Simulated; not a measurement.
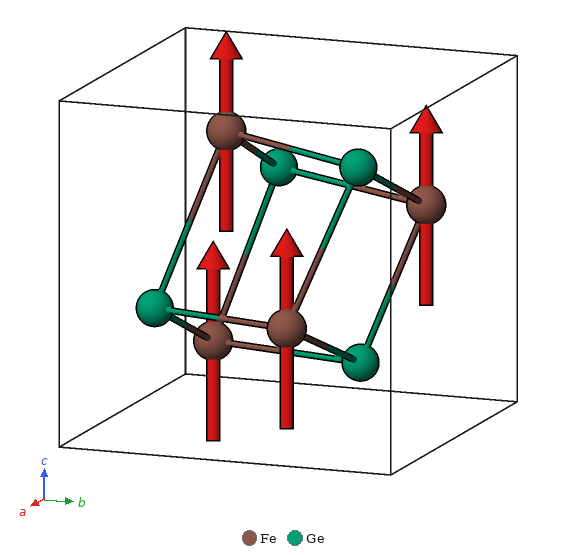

Crystal structure, ball-and-stick style, seen slightly off an axis. One simulation cell is outlined, and atoms on its boundary appear in each equivalent place. Arrows are the site magnetic moments above 0.25 μB; longer means larger, and red and blue are up and down (without spin-orbit coupling the axis itself is arbitrary).

This is the state reached for FeGe. Level of theory and settings: DFT PBEsol, scalar-relativistic, plane waves, PAW, a cutoff energy of 420 eV, an 8×8×8 grid in reciprocal space, Gaussian smearing of 0.1 eV, collinear spins.

What is the magnetic arrangement?

Answer. Ferromagnetic (within this cell). Site moments: 4 Fe +1.2 μB. The net spin moment of the whole cell is 4.2 μB, including what lies between the atoms and on sites without an arrow.

Provenance: a structure as deposited in the Crystallography Open Database. Earlier steps of the study, as a rule a relaxation of our own, may have changed the cell and positions, so they can lie some per cent off the listed ones. An electronic-structure calculation with the program was run on it.

At this level of theory the run's own cell isn't at rest (stretched, at -10 GPa), so its distances can differ from those at equilibrium, the more so the softer the solid, and its magnetic state may change on relaxation.

Run time: the PBEsol single point behind this (8 atoms in its input) took 65 s of wall time on 2 threads of AMD EPYC 7R43 (Zen 3), with a peak memory of 0.79 GiB. Launch command: `dft run input.yaml --threads 2 --pin off --max-ram 5120MiB --backend cpu --events-out ev --progress --plain --runs-dir out`. The host was shared, so the time is rough. The program was a development build.
